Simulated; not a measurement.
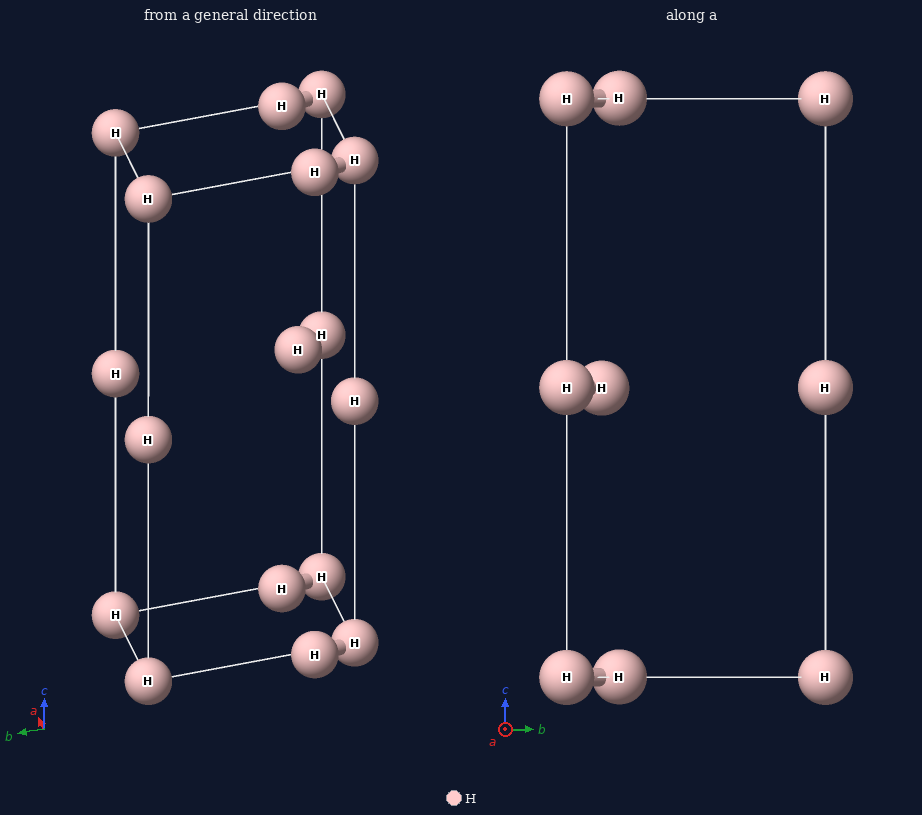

Crystal structure, ball-and-stick style, seen from a general direction and along the a axis. The parallelepiped is the unit cell. Some atoms of the next cells are drawn as well.

The composition is H.

### Give the coordination environment of H.

One H.

### How do the bonded atoms link up through the crystal?

The bonds build separate H2 groups.

Starting structure: a structure listed in the Materials Project. The cell was then strained or its atoms displaced on purpose. It went into a calculation with the program.

At this level of theory the cell isn't at rest (force components up to 0.8 eV/Å), so its distances can differ from those at equilibrium, the more so the softer the solid.

Timing: the PBE single point behind this (4 atoms in its input) took 2.1 s (wall time) on one thread (processor not recorded). The program was a development build.
